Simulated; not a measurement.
**AlN: a changed input and its effect**

System: AlN (P6₃/mmc, 4 atoms in the cell).
Method of run A: DFT, LDA, plane waves, PAW, PAW set soft_1, no spin polarisation.

The structure derives from a Materials Project entry. Text and figures count atoms from 1; the logs count them from 0 in places.

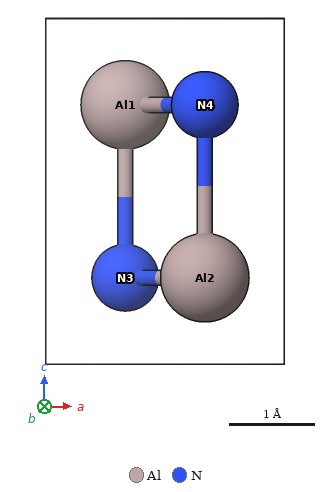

Figure 1. The input geometry (ball-and-stick view of the cell of the calculation, along the b axis; atoms are numbered from 1 in the order of the input). An atom can appear more than once, as a periodic image. Near neighbours in the periodic cell (some may lie outside the picture): Al has 5 N at 1.89 to 2.05 Å; N has 5 Al at 1.89 to 2.05 Å.

The input, run A:
```yaml
crystal:
  lattice:
    - [3.2731449783, 0.0, 0.0]
    - [-1.6365724892, 2.8346267015, 0.0]
    - [0.0, 0.0, 4.1068720415]
  atoms:
    - { symbol: Al, position: [0.3333333333, 0.6666666667, 0.75] }
    - { symbol: Al, position: [0.6666666667, 0.3333333333, 0.25] }
    - { symbol: "N", position: [0.3333333333, 0.6666666667, 0.25] }
    - { symbol: "N", position: [0.6666666667, 0.3333333333, 0.75] }
kpoints:
  mp_grid: { grid: [9, 9, 6], shift: [0.5, 0.5, 0.5] }
hamiltonian:
  xc: lda
  pseudopotentials: { kind: paw, paw: { folder: soft_1 } }
scf:
  occupations: { method: gaussian, width: 0.02 }
output:
  forces: true
  eigenvalues: true
  stress: true
relax:
  adjacent_minimum: "off"
  f_tol: 0.005
  max_steps: 80
  cell: { stress_tol: 0.05 }
accuracy: high
```

Launched with:
```bash
dft run input.yaml --threads 2 --pin off --max-ram 4096MiB --backend cpu --events-out ev --progress --plain --runs-dir out
```

Hardware: 2 threads of Arm Neoverse N1, 98 GiB of memory available, shared host.

Output, shortened to warnings, some set-up lines, iterations and results (run A):
```
Warning: [file] the record states the generating functional pbe (its physics header spells it `PBE`), which answers neither for hamiltonian.xc's functional nor for the lda family's — results may be inconsistent (PPs are generated against a specific XC)
Warning: [file] the record states the generating functional pbe (its physics header spells it `PBE`), which answers neither for hamiltonian.xc's functional nor for the lda family's — results may be inconsistent (PPs are generated against a specific XC)
Warning: crystal.symmetry: narrowed to the stabiliser of the k-point mesh — unitary ops 24 → 8; excluded 16 operations that carry a point of the 9×9×6 mesh (shift [0.5, 0.5, 0.5]) off the mesh (the run samples exactly the mesh kpoints.mp_grid names, as under crystal.symmetry.detect: false, and its converged state has the mesh's symmetry, not the crystal's; ε∞, the Born charges and the force …
Basis set: ecut = 420 eV, 745 PW (Γ)
Symmetry: 8 space group operations
k-points: 75 of 486
Initial density: superposition of atomic densities (chi_scale 0.1, normalization cell, long waves kept (reshape's long-wave potential 0.00 eV rms))
[...]
SCF iter   1: F=—  HF=-1782.320946 eV  |F-HF|=—  |Δ(HF+E_count)|=         —  Δρ=1.38e-1  dr2=8.69e0  ethr=3.10e-3  ⟨swp⟩=5.9  Hψ=5767  notcnv=0
SCF iter   2: F=—  HF=-1779.747873 eV  |F-HF|=—  |Δ(HF+E_count)|=    2.57e0  Δρ=7.20e-2  dr2=1.14e0  ethr=3.10e-3  ⟨swp⟩=3.0  Hψ=2818  notcnv=0
SCF iter   3: F=—  HF=-1779.390789 eV  |F-HF|=—  |Δ(HF+E_count)|=   3.57e-1  Δρ=2.10e-2  dr2=9.08e-2  ethr=3.10e-3  ⟨swp⟩=2.5  Hψ=2302  notcnv=0
SCF iter   4: F=—  HF=-1779.353007 eV  |F-HF|=—  |Δ(HF+E_count)|=   3.78e-2  Δρ=7.32e-4  dr2=9.48e-5  ethr=5.67e-4  ⟨swp⟩=2.0  Hψ=1209  notcnv=0
SCF iter   5: F=—  HF=-1779.352903 eV  |F-HF|=—  |Δ(HF+E_count)|=   1.04e-4  Δρ=1.84e-4  dr2=7.16e-6  ethr=5.92e-7  ⟨swp⟩=2.0  Hψ=1508  notcnv=0
[... 20 lines ...]
SCF iter   1: F=—  HF=-1779.352996 eV  |F-HF|=—  |Δ(HF+E_count)|=         —  Δρ=8.92e-6  dr2=3.13e-9  ethr=1.62e-8  ⟨swp⟩=3.0  Hψ=8670  notcnv=0
SCF iter   2: F=—  HF=-1779.352996 eV  |F-HF|=—  |Δ(HF+E_count)|=   1.01e-7  Δρ=4.40e-6  dr2=7.17e-10  ethr=1.96e-11  ⟨swp⟩=1.9  Hψ=1190  notcnv=0
SCF iter   3: F=-1779.352996 eV  HF=-1779.352996 eV  |F-HF|=2.41e-11  |Δ(HF+E_count)|=   1.34e-9  Δρ=3.40e-7  dr2=3.13e-11  ethr=1.00e-12  ⟨swp⟩=2.9  Hψ=3527  notcnv=0
SCF 5 converged in 3 iterations: F = -1779.352996 eV  dr2 = 3.13e-11
relax step   5: F+E_penalty+E_count = -1779.35299562 eV  Δ(F+E_penalty+E_count) = -1.877e-5 eV  max|allowed force component| = 5.540e-5 eV/Å  Δτ_max = 0.0000 Å  P = -0.028 …
basis re-selected at this cell: Δ(F+E_penalty+E_count) = -1.877e-5 eV, ΔP = +0.001 GPa vs the last step (what re-selecting the basis moved, of the pressure what is left beyond the Pulay correction that the steps carried, after the strain that the cell walked since its last selection, with what the …
SCF converged after 3 iterations
Free energy (F): -1779.352996 eV
Harris-Foulkes:  -1779.352996 eV  (|F-HF|=2.41e-11)
Internal energy: -1779.352996 eV  (E = F + TS)
E sigma→0 (E₀):  -1779.352996 eV
Fermi energy:    11.039605 eV
--- Per-component energies (eV) ---
  E_band       = 42.515231
  E_kinetic    = 317.708983
  E_local      = -400.851475  (includes V_loc(G=0)·N_el)
  E_nonlocal   = 92.158581
  E_hartree    = 150.026947
  E_xc         = -197.704763
  E_vxc        = -215.644619  (∫ρ·V_xc dr)
  E_paw        = -1129.012972  (= ΣΔE_a)
  E_vpaw       = -50.911760  (= ΣTr[D̂ρ^β])
  E_aug_tail   = 0.001752  (compensation charges beyond the density's cutoff)
  E_ewald      = -611.951570
  E_core_change = 0.271521  (= ΣΔE_core)
  E_smearing   = -0.000000  (= −TS)
  E_closure    = -0.000000  (closes the sum)
  Σ components = -1779.352996   (vs F -1779.352996, Δ=0.00e0)
--- Forces (eV/Å), atoms counted from 1 ---
  atom   1  Al    -0.00004472     0.00002582     0.00000000
  atom   2  Al     0.00004472    -0.00002582    -0.00000000
  atom   3  N     -0.00005540     0.00003198    -0.00000000
  atom   4  N      0.00005540    -0.00003198     0.00000000
  max |Σ_I F_I| component: 0.00e0 eV/Å
--- Stress (GPa, compression-positive) ---
       -0.025684      -0.000215      -0.000000
       -0.000215      -0.025932      -0.000000
       -0.000000      -0.000000      -0.032814
  P = ⅓ Tr σ = -0.0281 GPa (-0.281 kbar)
--- Relaxed structure (4 steps of the walk, 4 accepted, 1 SCFs on fresh bases) ---
  F+E_penalty+E_count = -1779.35299562 eV   max|allowed force component| = 5.540e-5 eV/Å   (the final SCF, on the basis selected at the relaxed cell)
  cell:  # Å, volume = 38.1098 Å³
    - [3.2758087439822683, -6.132205573043938e-6, -1.2011003605731114e-19]
    - [-1.6379096826869826, 2.8369305240961613, 5.976021657808373e-20]
    - [-1.5070415525606693e-19, -4.271150900755217e-22, 4.100814923586829]
  atoms:
    - { symbol: Al, position: [0.33333389036253724, 0.6666661096374626, 0.7499999999999999] }
[...]
```

For run B the input was changed thus:
```diff
+basis:
+  ecutwfc: 520.0
-  mp_grid: { grid: [9, 9, 6], shift: [0.5, 0.5, 0.5] }
+  mp_grid: { grid: [9, 9, 6] }
-accuracy: high
```

Predict how the results change.

The free energy of run B is 1.6 meV per atom lower, the joint effect of these numerical settings. The gap on the mesh goes from 4.14 to 3.62 eV. The number of SCF iterations is the same. The irreducible k-points go from 75 to 48.

Output, shortened to warnings, some set-up lines, iterations and results (run B):
```
Warning: [file] the record states the generating functional pbe (its physics header spells it `PBE`), which answers neither for hamiltonian.xc's functional nor for the lda family's — results may be inconsistent (PPs are generated against a specific XC)
Warning: [file] the record states the generating functional pbe (its physics header spells it `PBE`), which answers neither for hamiltonian.xc's functional nor for the lda family's — results may be inconsistent (PPs are generated against a specific XC)
Basis set: ecut = 520 eV, 1011 PW (Γ)
Symmetry: 24 space group operations
k-points: 48 of 486
Initial density: superposition of atomic densities (chi_scale 0.1, normalization cell, long waves kept (reshape's long-wave potential 0.00 eV rms))
[...]
SCF iter   1: F=—  HF=-1782.329308 eV  |F-HF|=—  |Δ(HF+E_count)|=         —  Δρ=1.38e-1  dr2=8.70e0  ethr=3.10e-3  ⟨swp⟩=5.8  Hψ=3655  notcnv=0
SCF iter   2: F=—  HF=-1779.755397 eV  |F-HF|=—  |Δ(HF+E_count)|=    2.57e0  Δρ=7.21e-2  dr2=1.14e0  ethr=3.10e-3  ⟨swp⟩=3.1  Hψ=1817  notcnv=0
SCF iter   3: F=—  HF=-1779.397254 eV  |F-HF|=—  |Δ(HF+E_count)|=   3.58e-1  Δρ=2.10e-2  dr2=9.08e-2  ethr=3.10e-3  ⟨swp⟩=2.4  Hψ=1441  notcnv=0
SCF iter   4: F=—  HF=-1779.359582 eV  |F-HF|=—  |Δ(HF+E_count)|=   3.77e-2  Δρ=7.51e-4  dr2=9.46e-5  ethr=5.67e-4  ⟨swp⟩=2.0  Hψ=768  notcnv=0
SCF iter   5: F=—  HF=-1779.359489 eV  |F-HF|=—  |Δ(HF+E_count)|=   9.25e-5  Δρ=1.86e-4  dr2=6.75e-6  ethr=5.91e-7  ⟨swp⟩=2.0  Hψ=960  notcnv=0
[... 20 lines ...]
SCF iter   1: F=—  HF=-1779.359581 eV  |F-HF|=—  |Δ(HF+E_count)|=         —  Δρ=1.46e-6  dr2=2.40e-10  ethr=2.18e-8  ⟨swp⟩=3.0  Hψ=5506  notcnv=0
SCF iter   2: F=—  HF=-1779.359583 eV  |F-HF|=—  |Δ(HF+E_count)|=   1.97e-6  Δρ=7.03e-7  dr2=4.72e-11  ethr=1.50e-12  ⟨swp⟩=2.3  Hψ=985  notcnv=0
SCF iter   3: F=-1779.359583 eV  HF=-1779.359583 eV  |F-HF|=6.82e-12  |Δ(HF+E_count)|=  2.73e-12  Δρ=1.50e-7  dr2=8.59e-12  ethr=1.00e-12  ⟨swp⟩=4.6  Hψ=2240  notcnv=0
SCF 5 converged in 3 iterations: F = -1779.359583 eV  dr2 = 8.59e-12
relax step   5: F+E_penalty+E_count = -1779.35958318 eV  Δ(F+E_penalty+E_count) = -1.411e-6 eV  max|allowed force component| = 1.457e-16 eV/Å  Δτ_max = 0.0000 Å  P = -0.023 …
basis re-selected at this cell: Δ(F+E_penalty+E_count) = -1.411e-6 eV, ΔP = -0.000 GPa vs the last step (what re-selecting the basis moved, of the pressure what is left beyond the Pulay correction that the steps carried, after the strain that the cell walked since its last selection, with what the …
SCF converged after 3 iterations
Free energy (F): -1779.359583 eV
Harris-Foulkes:  -1779.359583 eV  (|F-HF|=6.82e-12)
Internal energy: -1779.359583 eV  (E = F + TS)
E sigma→0 (E₀):  -1779.359583 eV
Fermi energy:    11.000689 eV
--- Per-component energies (eV) ---
  E_band       = 42.519046
  E_kinetic    = 317.570160
  E_local      = -400.846129  (includes V_loc(G=0)·N_el)
  E_nonlocal   = 92.288178
  E_hartree    = 150.026156
  E_xc         = -197.667712
  E_vxc        = -215.595206  (∫ρ·V_xc dr)
  E_paw        = -1129.052006  (= ΣΔE_a)
  E_vpaw       = -50.950246  (= ΣTr[D̂ρ^β])
  E_aug_tail   = -0.000093  (compensation charges beyond the density's cutoff)
  E_ewald      = -611.949658
  E_core_change = 0.271521  (= ΣΔE_core)
  E_smearing   = -0.000000  (= −TS)
  E_closure    = -0.000000  (closes the sum)
  Σ components = -1779.359583   (vs F -1779.359583, Δ=0.00e0)
--- Forces (eV/Å), atoms counted from 1 ---
  atom   1  Al     0.00000000     0.00000000     0.00000000
  atom   2  Al    -0.00000000    -0.00000000    -0.00000000
  atom   3  N     -0.00000000    -0.00000000     0.00000000
  atom   4  N      0.00000000     0.00000000    -0.00000000
  max |Σ_I F_I| component: 4.63e-17 eV/Å
--- Stress (GPa, compression-positive) ---
       -0.023978       0.000000      -0.000000
        0.000000      -0.023978      -0.000000
       -0.000000      -0.000000      -0.020406
  P = ⅓ Tr σ = -0.0228 GPa (-0.228 kbar)
--- Relaxed structure (4 steps of the walk, 4 accepted, 1 SCFs on fresh bases) ---
  F+E_penalty+E_count = -1779.35958318 eV   max|allowed force component| = 1.457e-16 eV/Å   (the final SCF, on the basis selected at the relaxed cell)
  cell:  # Å, volume = 38.1099 Å³
    - [3.275859387675824, 2.8891346491938054e-11, -4.097976878441103e-20]
    - [-1.637929693862933, 2.836977448938554, 2.0489884392522194e-20]
    - [-5.1418029999565614e-20, 5.3278078426407885e-33, 4.10068743012288]
  atoms:
    - { symbol: Al, position: [0.3333333333333334, 0.6666666666666666, 0.75] }
[...]
```

The two runs side by side:

| quantity | run A | run B |
| --- | --- | --- |
| outcome | converged | converged |
| free energy per atom (eV) | −444.8382 | −444.8399 |
| gap on the mesh (eV) | 4.14 | 3.62 |
| pressure (GPa) | −0.03 | −0.02 |
| largest force (eV/Å) | 0.000 | 0.000 |
| SCF iterations | 20 | 20 |
| irreducible k-points | 75 | 48 |
| wall time (shared host) | 9.2 s | 8.3 s |

For run A: Warnings: the PAW datasets were made with another functional; the k-point mesh lowers the symmetry that the run can use. For run B: Warnings: the PAW datasets were made with another functional.
